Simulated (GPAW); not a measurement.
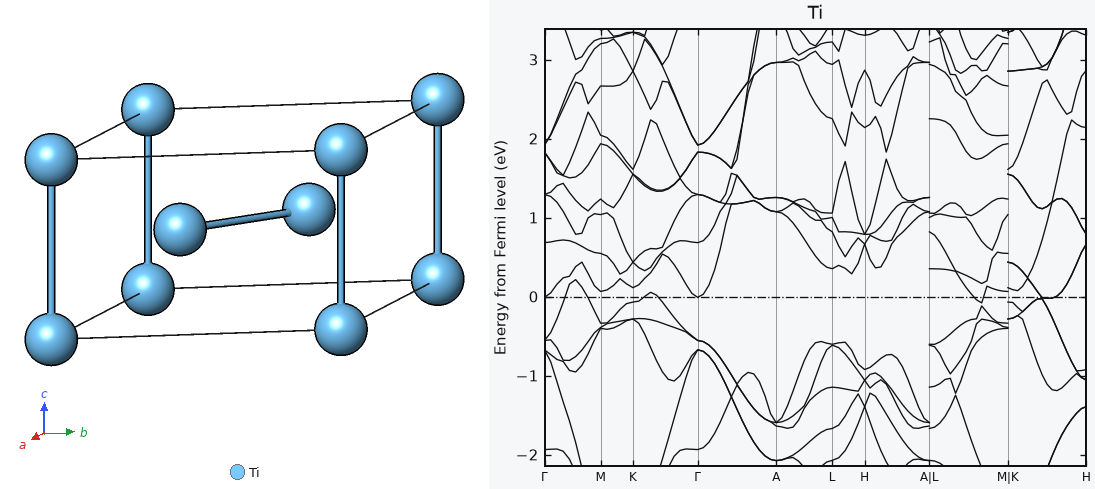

Band structure, beside the structure. Energies are counted from the Fermi level.

Input of the run:

run.py:
```python
from ase.dft.bandgap import bandgap
from ase.io import read, write
from ase.units import GPa
from gpaw import GPAW, PW, setup_paths

setup_paths.insert(0, '.')

atoms = read('Ti.cif')

calc = GPAW(mode=PW(600),
            xc='LDA',
            kpts={'size': (5, 5, 7), 'gamma': True},
            occupations={'name': 'fermi-dirac', 'width': 0.05},
            nbands=34,
            convergence={'density': 1e-05, 'energy': 1e-05},
            maxiter=150,
            txt='gpaw.txt')
atoms.calc = calc
energy = atoms.get_potential_energy()
forces = atoms.get_forces()
stress = atoms.get_stress()
calc.write('gs.gpw')
write('result.traj', atoms)
print(f'Energy: {energy:.6f} eV')
print('Forces (eV/A):')
print(forces.round(4))
print('Stress (GPa):', (stress / GPa).round(3))
print('Fermi level:', round(calc.get_fermi_level(), 4), 'eV')
print(f'Gap: {bandgap(calc)[0]:.4f} eV, direct: {bandgap(calc, direct=True)[0]:.4f} eV')

path = atoms.cell.bandpath('GMKGALHA,LM,KH', npoints=100, eps=1e-4)
bs_calc = calc.fixed_density(kpts=path, symmetry='off', nbands=49,
                             convergence={'bands': 'CBM+6.0', 'eigenstates': 1e-6}, txt='bands.txt')
bs = bs_calc.band_structure()
bs.write('bs.json')
print(f'Gap on the path: {bandgap(bs_calc)[0]:.4f} eV')
```

Ti.cif:
```cif
data_Ti
_cell_length_a 4.56737483
_cell_length_b 4.56737483
_cell_length_c 2.82624427
_cell_angle_alpha 90.00000000
_cell_angle_beta 90.00000000
_cell_angle_gamma 120.00000000
_space_group_name_H-M_alt 'P6/mmm'
_space_group_name_Hall '-P 6 2'
_space_group_IT_number 191
loop_
_space_group_symop_operation_xyz
'x,y,z'
'-x,-y,-z'
'x-y,x,z'
'-x+y,-x,-z'
'-y,x-y,z'
'y,-x+y,-z'
'-x,-y,z'
'x,y,-z'
'-x+y,-x,z'
'x-y,x,-z'
'y,-x+y,z'
'-y,x-y,-z'
'-y,-x,-z'
'y,x,z'
'-x,-x+y,-z'
'x,x-y,z'
'-x+y,y,-z'
'x-y,-y,z'
'y,x,-z'
'-y,-x,z'
'x,x-y,-z'
'-x,-x+y,z'
'x-y,-y,-z'
'-x+y,y,z'
loop_
_atom_site_label
_atom_site_type_symbol
_atom_site_symmetry_multiplicity
_atom_site_Wyckoff_symbol
_atom_site_fract_x
_atom_site_fract_y
_atom_site_fract_z
_atom_site_occupancy
Ti1 Ti 2 d 0.6666666667 0.3333333333 0.5000000000 1
Ti2 Ti 1 a 0.0000000000 0.0000000000 0.0000000000 1
```

System: Ti, space group P6/mmm, 3 atoms in the cell.

GPAW; LDA, PAW data sets generated in the run's folder for this functional, no spin polarisation, no spin-orbit coupling, 5×5×7 k mesh, 600 eV cutoff, Fermi-Dirac smearing of 0.05 eV.

Metal, semiconductor or insulator?

A metal: bands cross the Fermi level along this path.

The k mesh is thin for a metal, so its Fermi level is uncertain by some hundredths of an eV. The cell is at −8 GPa in this functional. This isn't the form of Ti at room conditions, which is hcp. Bands are joined in order of energy, so crossings between the computed points show as kinks or gaps.

Time and hardware: the LDA band structure behind this (3 atoms in its input) needed 98 s of wall time on one thread of Arm Neoverse V1. The host was shared, so the time is rough.
